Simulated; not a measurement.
The calculation's input:

```
crystal:
  lattice:
    - [0.0, 2.3308407992, 2.9232265003]
    - [1.8248765016, 0.0, 2.9232265003]
    - [1.8248765016, 2.3308407992, 0.0]
  atoms:
    - { symbol: I, position: [0.0, 0.0, 0.0] }
basis:
  ecutwfc: 420
kpoints:
  mp_grid: { grid: [16, 16, 16] }
hamiltonian:
  xc: pbe
scf:
  occupations: { method: fermi_dirac, width: 0.1 }
output:
  forces: true
  stress: true
  eigenvalues: true
  write_density: true
  write_potential: true
  elf: true
  volumetric_format: npy
relax:
  adjacent_minimum: "off"
  f_tol: 0.002
  max_steps: 60
  cell: { stress_tol: 0.02, p_target: 25.1 }
```

Run with:

```sh
dft run input.yaml --threads 1 --pin off --max-ram 2560MiB --backend cpu --events-out ev --progress --plain --runs-dir out
```

Below, planes, directions and counts refer to the conventional cell (a = 3.00 Å, b = 3.00 Å, c = 5.42 Å, α = 90.00°, β = 90.00°, γ = 90.03°).

The fields are those of the relaxed geometry.

Space group I4/mmm; a structure from a database of computed crystals, not necessarily the ambient phase; computed pressure about 25 GPa in this cell; computed without spin polarisation.

These are results of DFT PBE, scalar-relativistic, plane waves, PAW, not measurements.

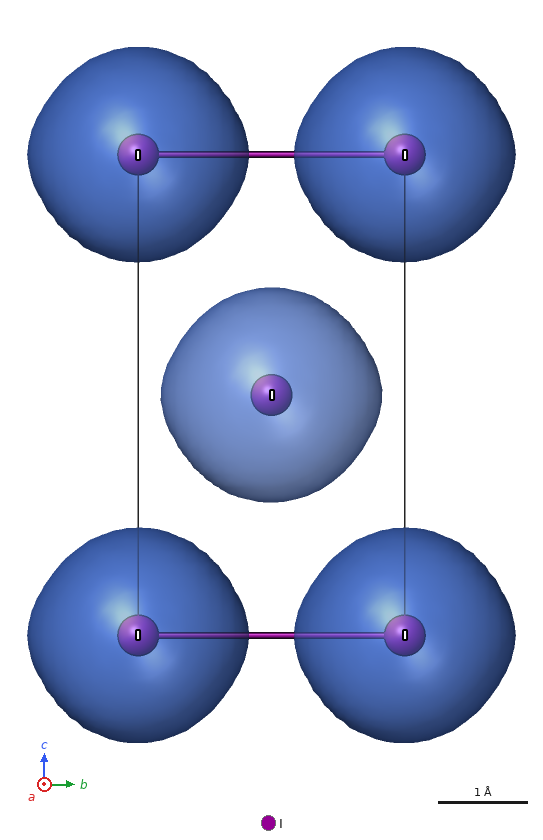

I. Isosurface of the valence electron density at 0.4 e/Å³ (blue), seen along the a axis. Sticks mark near contacts.

Core electrons are frozen (PAW), and the valence fields are smoothed inside the atomic spheres.

How is the density connected at this value?

At this value the density breaks into separate islands; it holds about 80 % of the electrons treated as valence. It bridges none of the near contacts. It is pinched off along the shortest I–I (3.00 Å) contacts. On the grid the lowest density along these lines, outside the cores, is 0.3 e/Å³ (I–I, 3.00 Å).

Metal or insulator at this level of theory?

It has no gap at the Fermi level at this level of theory.

Timing: the PBE cell relaxation behind this took 2.3 min (wall time) on one thread of Arm Neoverse V2, with a peak memory of 0.48 GiB. The host was shared, and the program was a development build.
